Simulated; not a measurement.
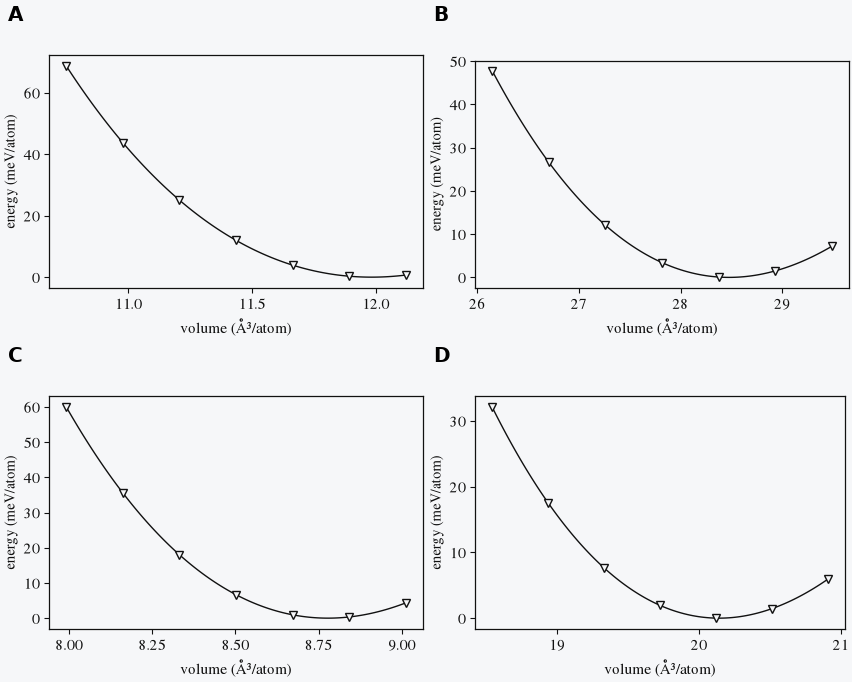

Each panel shows the energy against volume for one of these solids: Al₂O₃, R-3c (No. 167); Cu, P6_3/mmc (No. 194); LaSe, Fm-3m (No. 225); ZnS, F-43m (No. 216).

Computed with an electronic-structure code: plane-wave DFT, no spin polarisation; energies at scaled volumes of the given cell, shape and fractions fixed, counted from the fit's minimum, third-order Birch-Murnaghan fit. Level: PBE.

Question: Match the panels to the solids.

Answer: A is Cu (energy from 0.31 meV/atom to 68.72 meV/atom, V0 11.98 Å³/atom, B0 140 GPa); B is LaSe (energy from 0.08 meV/atom to 47.72 meV/atom, V0 28.48 Å³/atom, B0 68.6 GPa); C is Al₂O₃ (energy from 0.34 meV/atom to 59.98 meV/atom, V0 8.778 Å³/atom, B0 233 GPa); D is ZnS (energy from 0.00 meV/atom to 32.10 meV/atom, V0 20.14 Å³/atom, B0 69.7 GPa).

For Al₂O₃, limits of the calculation: the atomic fractions, and in a volume scan the shape, are frozen while scaling, which makes layered, chain and framework solids too stiff.

For Cu, limits of the calculation: the atomic fractions, and in a volume scan the shape, are frozen while scaling, which makes layered, chain and framework solids too stiff.

Timing: 4 timed runs behind this (PBE equation of state; inputs of 2 to 10 atoms) needed 4.7 to 56 s of wall time each, on 1 to 2 threads of various Intel Xeon processors. The hosts were shared, and the program was a development build.
